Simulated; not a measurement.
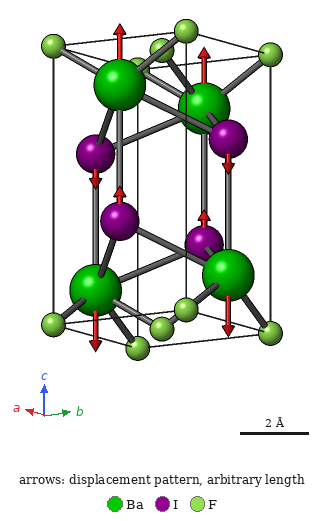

One vibrational mode of solid BaIF at the zone centre. Displacements are drawn as red arrows; their common scale and sign are arbitrary. Style: ball-and-stick. Shown: the cell of the calculation, from a free direction.

Theory: DFT PBE, scalar-relativistic, plane waves, PAW.

Input
```yaml
crystal:
  lattice:
    - [4.6504283286, 0.0, 0.0]
    - [0.0, 4.6504283286, 0.0]
    - [0.0, 0.0, 8.375594525]
  atoms:
    - { symbol: Ba, position: [0.5, 0.0, 0.1663015845] }
    - { symbol: Ba, position: [0.0, 0.5, 0.8336984155] }
    - { symbol: I, position: [0.5, 0.0, 0.6550304954] }
    - { symbol: I, position: [0.0, 0.5, 0.3449695046] }
    - { symbol: F, position: [0.0, 0.0, 0.0] }
    - { symbol: F, position: [0.5, 0.5, 0.0] }
basis:
  ecutwfc: 420
kpoints:
  mp_grid: { grid: [6, 6, 4] }
hamiltonian:
  xc: pbe
scf:
  occupations: { method: gaussian, width: 0.05 }
output:
  eigenvalues: true
phonons:
  method: fd
  supercell: [1, 1, 1]
  amplitude: 0.02
  eigenvectors: true
  dielectric: false
```

Command:
```bash
dft run input.yaml --threads 2 --pin off --max-ram 5120MiB --backend cpu --events-out ev --progress --plain --runs-dir out
```

Frequencies are those without the non-analytic (LO–TO) term.

> Give the symmetry, activity and frequency of this mode.

This is the A₁g mode at 109 cm⁻¹, optical level 6 of 10, counted from below, Raman-active by symmetry. The F atoms stay at rest; all motion is along c; atoms of one kind move against one another, with no net shift of any sublattice; the kinetic energy is shared as Ba 82 %, I 18 %.

Cost: the PBE phonon run behind this took 96 s of wall time on 2 threads of Arm Neoverse V1, with a peak memory of 0.74 GiB. The host was shared with other jobs. The program was a development build.
